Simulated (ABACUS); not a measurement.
**NaCl: geometry relaxation (part 1 of 3)**

NaCl (Fm-3m, 2 atoms in the cell), computed with Kohn-Sham DFT of a periodic cell, AM05, GBRV ultrasoft 1.5 PBEsol, no spin polarisation (ABACUS 3.10.1).

The structure derives from a Materials Project entry.

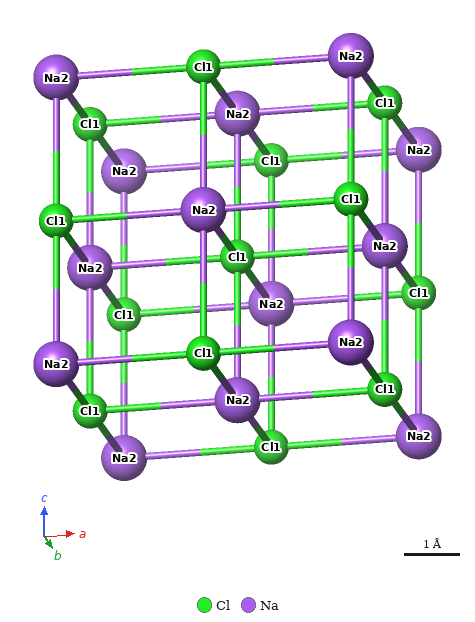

Fig. 1: The input geometry (ball-and-stick view of the cell 4 times as large as that of the calculation, set on its symmetry axes, seen at an oblique angle; atoms are numbered from 1 in the order of the input). Near neighbours in the crystal (not all of them lie inside the picture): Cl has 6 Na at 2.79 Å; Na has 6 Cl at 2.79 Å.

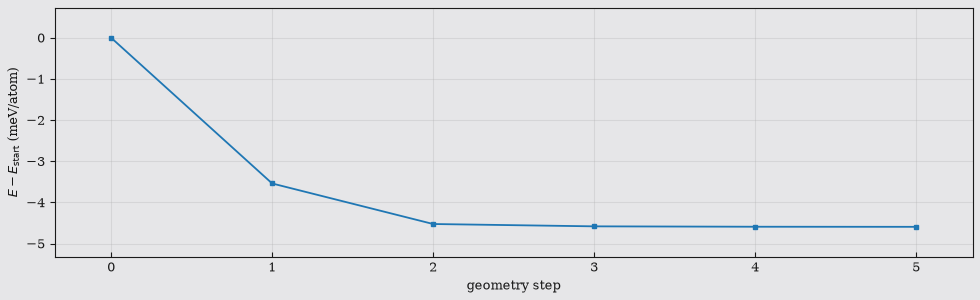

Fig. 2: Progress of the relaxation, step by step (steps are counted from 0).

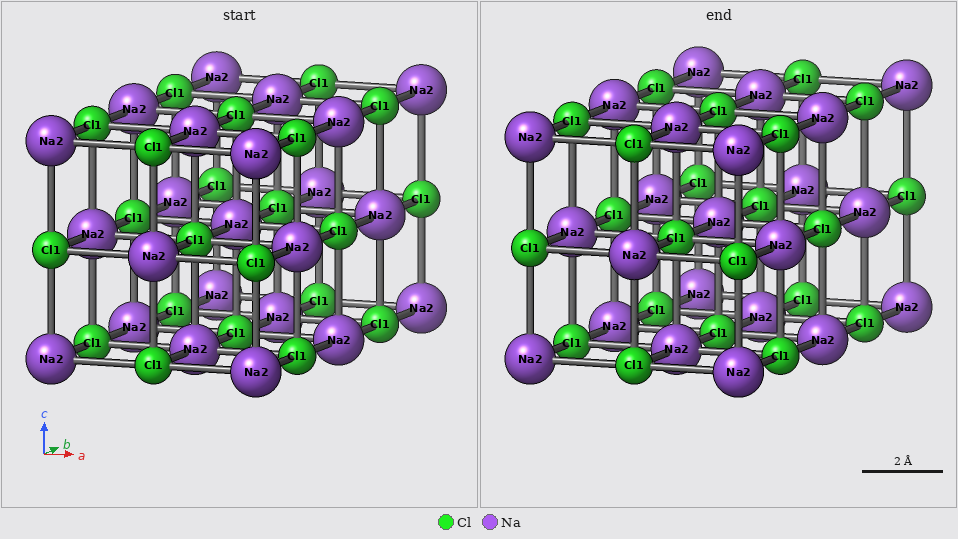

Fig. 3: Before (left) and after (right) the relaxation, at one scale (ball-and-stick view of the cell 4 times as large as that of the calculation, set on its symmetry axes, repeated 1 × 2 × 1, seen slightly off an axis). The energy falls by 4.6 meV per atom in 5 geometry steps. All forces vanish by symmetry, so only the cell relaxes. The pressure goes from 1.32 to 0.00 GPa. No atom moves by more than 0.005 Å relative to the cell. Cell: a = b = c 5.588 → 5.685 Å (+1.7 %). Volume +5.3 %. Distances before and after: Cl1–Na2 2.794 → 2.842 Å. The space group stays Fm-3m (No. 225). (Atoms are counted from 1 in the order of the input.)

These pictures come from the run below.

### Input
```
INPUT_PARAMETERS
suffix              NaCl
calculation         cell-relax
basis_type          pw
pseudo_dir          ./
symmetry            1
dft_functional      GGA_X_AM05+GGA_C_AM05
ecutwfc             40
pseudo_rcut         10
nspin               1
nbands              12
ks_solver           dav
smearing_method     fd
smearing_sigma      0.00367493
scf_thr             1e-08
scf_nmax            100
mixing_type         broyden
mixing_beta         0.7
cal_force           1
cal_stress          1
ecutrho             320
relax_nmax          60
force_thr_ev        0.02
relax_method        cg
out_stru            1
stress_thr          0.2
kpar                4
```

### File STRU
```
ATOMIC_SPECIES
Cl 35.4500 cl_pbesol_v1.4.uspp.F.UPF
Na 22.9898 na_pbesol_v1.5.uspp.F.UPF

LATTICE_CONSTANT
7.4670677708

LATTICE_VECTORS
0.0000000000 0.7071067812 0.7071067812
0.7071067812 0.0000000000 0.7071067812
0.7071067812 0.7071067812 0.0000000000

ATOMIC_POSITIONS
Cartesian

Cl
0.0
1
0.7071067812 0.7071067812 0.7071067812 1 1 1

Na
0.0
1
0.0000000000 0.0000000000 0.0000000000 1 1 1
```

### File KPT
```
K_POINTS
0
Gamma
6 6 6 0 0 0
```

Launch command:
```bash
OMP_NUM_THREADS=1 mpirun -np 4 abacus > log
```

### Log
```
ABACUS v3.10.1

               Atomic-orbital Based Ab-initio Computation at UStc

 ------------------------------------------------------------------------------------

 READING GENERAL INFORMATION
                           global_out_dir = OUT.NaCl/
                           global_in_card = INPUT
                               pseudo_dir = ./
                              orbital_dir =
                                    DSIZE = 4
                                    GSIZE = 1

 READING UNITCELL INFORMATION
                                    ntype = 2
                  lattice constant (Bohr) = 7.46707
              lattice constant (Angstrom) = 3.9514

 READING ATOM TYPE 1
                               atom label = Cl
                      L=0, number of zeta = 1
                      L=1, number of zeta = 1
                      L=2, number of zeta = 1
             number of atom for this type = 1

 READING ATOM TYPE 2
                               atom label = Na
                      L=0, number of zeta = 1
                      L=1, number of zeta = 1
                      L=2, number of zeta = 1
             number of atom for this type = 1

                        TOTAL ATOM NUMBER = 2
CARTESIAN COORDINATES ( UNIT =       7.467067770800 Bohr ).
    atom                   x                   y                   z     mag                  vx                  vy                  vz
tauc_Cl1            0.7071067812        0.7071067812        0.7071067812  0.0000        0.0000000000        0.0000000000        0.0000000000
tauc_Na1            0.0000000000        0.0000000000        0.0000000000  0.0000        0.0000000000        0.0000000000        0.0000000000

                          Volume (Bohr^3) = 294.398
                             Volume (A^3) = 43.6253

 Lattice vectors: (Cartesian coordinate: in unit of a_0)
                   +0           +0.707107           +0.707107
            +0.707107                  +0           +0.707107
            +0.707107           +0.707107                  +0
 Reciprocal vectors: (Cartesian coordinate: in unit of 2 pi/a_0)
            -0.707107           +0.707107           +0.707107
            +0.707107           -0.707107           +0.707107
            +0.707107           +0.707107           -0.707107
 The esolver type has been set to : ksdft_pw

                PAO radial cut off (Bohr) = 10

 Read in pseudopotential file is cl_pbesol_v1.4.uspp.F.UPF
                     pseudopotential type = US
          exchange-correlation functional = PBEsol
                 nonlocal core correction = 1
                        valence electrons = 7
                                     lmax = 2
                           number of zeta = 2
                     number of projectors = 6
                           L of projector = 0
                           L of projector = 0
                           L of projector = 1
                           L of projector = 1
                           L of projector = 2
                           L of projector = 2
 XC functional updated to : GGA_X_AM05+GGA_C_AM05
          exchange-correlation functional = GGA_X_AM05+GGA_C_AM05
                PAO radial cut off (Bohr) = 10

 Read in pseudopotential file is na_pbesol_v1.5.uspp.F.UPF
                     pseudopotential type = US
          exchange-correlation functional = PBEsol
                 nonlocal core correction = 0
                        valence electrons = 9
                                     lmax = 2
                           number of zeta = 3
                     number of projectors = 5
                           L of projector = 0
                           L of projector = 0
                           L of projector = 1
                           L of projector = 1
                           L of projector = 2
 XC functional updated to : GGA_X_AM05+GGA_C_AM05
          exchange-correlation functional = GGA_X_AM05+GGA_C_AM05
     initial pseudo atomic orbital number = 9

 SETUP THE ELECTRONS NUMBER
            electron number of element Cl = 7
      total electron number of element Cl = 7
            electron number of element Na = 9
      total electron number of element Na = 9
            AUTOSET number of electrons:  = 16
                           occupied bands = 8
                                   NBANDS = 12
                                   NLOCAL = 18

%%%%%%%%%%%%%%%%%%%%%%%%%%%%%%%%%%%%%%%%%%%%%%%%%%%%%%%%%%%%%%%%%%%%%%%%%%%%%%%%%%%%%%%%%%%%%%%%%%%%%%%%%%
 Warning: the number of valence electrons in pseudopotential > 1 for Na: [Ne] 3s1
 Pseudopotentials with additional electrons can yield (more) accurate outcomes, but may be less efficient.
 If you're confident that your chosen pseudopotential is appropriate, you can safely ignore this warning.
%%%%%%%%%%%%%%%%%%%%%%%%%%%%%%%%%%%%%%%%%%%%%%%%%%%%%%%%%%%%%%%%%%%%%%%%%%%%%%%%%%%%%%%%%%%%%%%%%%%%%%%%%%

 SETUP THE PLANE WAVE BASIS
 energy cutoff for charge/potential (unit:Ry) = 160
            fft grid for charge/potential = [ 32, 32, 32 ]
                        fft grid division = [ 1, 1, 1 ]
        big fft grid for charge/potential = [ 45, 45, 45 ]
                                     nbxx = 91125
                                     nrxx = 32768

 SETUP PLANE WAVES FOR CHARGE/POTENTIAL
                    number of plane waves = 9985
                         number of sticks = 613

 PARALLEL PW FOR CHARGE/POTENTIAL
     PROC   COLUMNS(POT)             PW
        1            613           9985
 --------------- sum -------------------
        1            613           9985
                            number of |g| = 152
                                  max |g| = 225.5
                                  min |g| = 0

 energy cutoff for dense charge/potential (unit:Ry) = 320
      fft grid for dense charge/potential = [ 45, 45, 45 ]
                                     nrxx = 91125

 SETUP PLANE WAVES FOR dense CHARGE/POTENTIAL
                    number of plane waves = 28475
                         number of sticks = 1237

 PARALLEL PW FOR dense CHARGE/POTENTIAL
     PROC   COLUMNS(POT)             PW
        1           1237          28475
 --------------- sum -------------------
        1           1237          28475
                            number of |g| = 303
                                  max |g| = 450
                                  min |g| = 0

----------- Double Check Mixing Parameters Begin ------------
mixing_type: broyden
mixing_beta: 0.7
mixing_gg0: 1
mixing_gg0_min: 0.1
mixing_ndim: 8
----------- Double Check Mixing Parameters End ------------

 LATTICE VECTORS: (CARTESIAN COORDINATE: IN UNIT OF A0)
                   +0           +0.707107           +0.707107
            +0.707107                  +0           +0.707107
            +0.707107           +0.707107                  +0
                       right hand lattice = 1
                                   NORM_A = 1
                                   NORM_B = 1
                                   NORM_C = 1
                           ALPHA (DEGREE) = 60
                           BETA  (DEGREE) = 60
                           GAMMA (DEGREE) = 60

 The lattice vectors have been changed (STRU_SIMPLE.cif)

(for optimal symmetric configuration:)
                             BRAVAIS TYPE = 3
                     BRAVAIS LATTICE NAME = 03. Cubic F (face-centered)
                                    ibrav = 3
                                    IBRAV = 3
                                  BRAVAIS = FACE CENTERED CUBIC
                       LATTICE CONSTANT A = 1.41421
Original cell was already a primitive cell.
                        ROTATION MATRICES = 48
              PURE POINT GROUP OPERATIONS = 48
                   SPACE GROUP OPERATIONS = 48
                              POINT GROUP = O_h
               POINT GROUP IN SPACE GROUP = O_h

 SETUP K-POINTS
                                    nspin = 1
                   Input type of k points = Monkhorst-Pack(Gamma)
                                   nkstot = 216
                       right hand lattice = 1
(for reciprocal lattice: )
                             BRAVAIS TYPE = 2
                     BRAVAIS LATTICE NAME = 02. Cubic I (body-centered)
                                    ibrav = 2
                       right hand lattice = 1
(for k-lattice: )
                             BRAVAIS TYPE = 2
                     BRAVAIS LATTICE NAME = 02. Cubic I (body-centered)
                                    ibrav = 2
                       right hand lattice = 1
                        ROTATION MATRICES = 48
                               nkstot_ibz = 16
K-POINTS REDUCTION ACCORDING TO SYMMETRY
     IBZ    DIRECT_X    DIRECT_Y    DIRECT_Z  WEIGHT  ibz2bz
       1  0.00000000  0.00000000  0.00000000  0.0046       0
       2  0.16666667  0.16666667  0.16666667  0.0370       1
       3  0.33333333  0.33333333  0.33333333  0.0370       2
       4  0.50000000  0.50000000  0.50000000  0.0185       3
       5  0.16666667  0.16666667  0.00000000  0.0278       7
       6  0.33333333  0.33333333  0.16666667  0.1111       8
       7  0.50000000  0.50000000  0.33333333  0.1111       9
       8  0.50000000  0.33333333  0.33333333  0.1111      10
       9  0.33333333  0.16666667  0.16666667  0.0556      11
      10  0.33333333  0.33333333  0.00000000  0.0278      14
      11  0.50000000  0.50000000  0.16666667  0.1111      15
      12 -0.33333333  0.33333333  0.33333333  0.0556      16
      13  0.50000000  0.50000000  0.00000000  0.0139      21
      14  0.50000000  0.33333333  0.16666667  0.1111      51
      15  0.50000000  0.33333333 -0.33333333  0.1111      52
      16  0.50000000  0.33333333 -0.16666667  0.0556      58

                               nkstot now = 16
[... K-POINTS DIRECT COORDINATES: 16 rows ...]

           k-point number in this process = 4
       minimum distributed K point number = 4
[... stars of the k points ...]

[... K-POINTS CARTESIAN COORDINATES: 4 rows ...]

[... K-POINTS DIRECT COORDINATES: 4 rows ...]

 SETUP PLANE WAVES FOR WAVE FUNCTIONS
     energy cutoff for wavefunc (unit:Ry) = 40
              fft grid for wave functions = [ 32, 32, 32 ]
                    number of plane waves = 1639
                         number of sticks = 187

 PARALLEL PW FOR WAVE FUNCTIONS
     PROC   COLUMNS(POT)             PW
        1            187           1639
 --------------- sum -------------------
        1            187           1639

 SETUP NONLOCAL PSEUDOPOTENTIALS IN PLANE WAVE BASIS
 Cl non-local projectors:
 projector 1 L=0
 projector 2 L=0
 projector 3 L=1
 projector 4 L=1
 projector 5 L=2
 projector 6 L=2
 Na non-local projectors:
 projector 1 L=0
 projector 2 L=0
 projector 3 L=1
 projector 4 L=1
 projector 5 L=2
      TOTAL NUMBER OF NONLOCAL PROJECTORS = 31

 Init Non-Local PseudoPotential table :
 Init Non-Local-Pseudopotential done.

                                     npwx = 1278

 Make real space PAO into reciprocal space.
       max mesh points in Pseudopotential = 729
     dq(describe PAO in reciprocal space) = 0.01
                                    max q = 1272

 number of pseudo atomic orbitals for Cl is 2

 number of pseudo atomic orbitals for Na is 3
WARNING: norm of atomic wavefunction # 3 of atomic type Na is 0.996779, renormalized

 -------------------------------------------
 STEP OF RELAXATION : 1
 -------------------------------------------
                                 init_chg = atomic

 PW ALGORITHM --------------- ION=   1  ELEC=   1--------------------------------

 Notice: Threshold on eigenvalues was too large.
 hsover_error=0.16 > DRHO=0.0468128
 Origin diag ethr = 0.01
 New diag ethr = 0.00029258

 Density error is 0.0453722246403
                          Error Threshold = 0.000292579899038
----------------------------------------------------------
     Energy           Rydberg                 eV
```

The AM05 cell relaxation behind this (2 atoms in its input) needed 50 s (wall time) on 4 MPI ranks of Intel Xeon Platinum 8488C (Sapphire Rapids). The host was shared, so the time is rough.
